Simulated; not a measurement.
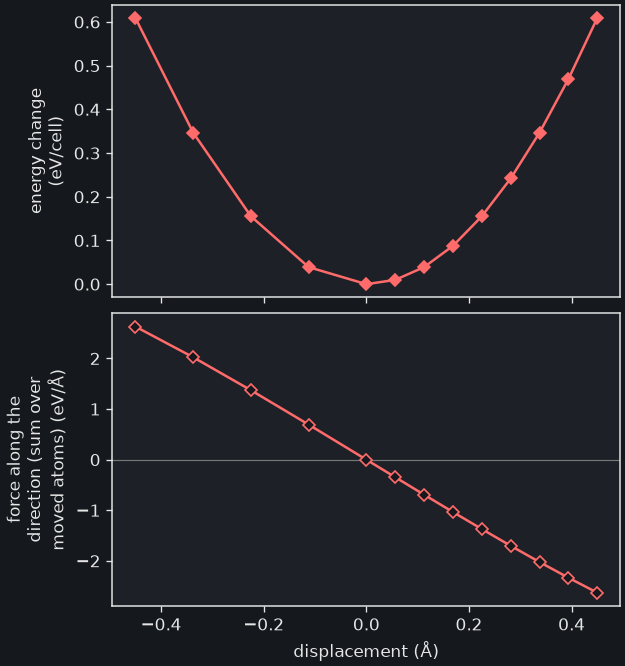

The plot gives the computed energy change and force along the direction (sum over moved atoms) against displacement for CdTe, space group F-43m (No. 216).

The given structure:
```
CELL_PARAMETERS angstrom
6.48934 0.00000 0.00000
0.00000 -6.48934 0.00000
0.00000 0.00000 -6.48934
ATOMIC_POSITIONS crystal
Cd 0.00000 0.00000 0.00000
Cd 0.50000 0.50000 0.00000
Cd 0.50000 0.00000 0.50000
Cd 0.00000 0.50000 0.50000
Te 0.75000 0.75000 0.75000
Te 0.25000 0.25000 0.75000
Te 0.25000 0.75000 0.25000
Te 0.75000 0.25000 0.25000
```

Method: one atom of a crystal moved along a line, all else fixed, by plane-wave density functional theory with PAW datasets, free energies less that of the undisturbed cell; scalar-relativistic. Level: PBEsol, no spin polarisation.

wave cutoff 420 eV; k mesh 4×4×4; occupations Gaussian; smearing width 0.05 eV; k shift (0, 0, 0) (mesh steps); start relaxed; moved atom 5; direction (0, 0, 1) (Cartesian unit vector).

The points at displacement −0.3375, −0.1125, 0.225 and 0.45 follow from computed ones by symmetry.

Does the undistorted structure sit at the bottom of the curve?

Yes: the energy rises on both sides of the starting structure, which is therefore a minimum along this path.

Read off the course of the force along the direction (sum over moved atoms).

It falls from 2.63 eV/Å at displacement −0.4500 Å to −2.63 eV/Å at 0.4500 Å, and changes sign near 0.00 Å.

What does the calculation give for the harmonic force constant k (E = k x²/2 near the start)?

6.17 eV/Å².

Run times: 9 of the runs behind this (PBEsol single point; inputs of 8 atoms) took 6.2 to 14 s of wall time each (median 9.9 s), on one thread of AMD EPYC 9R45 (Zen 5). Launch command: `dft run input.yaml --threads 1 --pin off --max-ram 2560MiB --backend cpu --events-out ev --progress --plain --runs-dir out`. The hosts were shared, and the program was a development build.
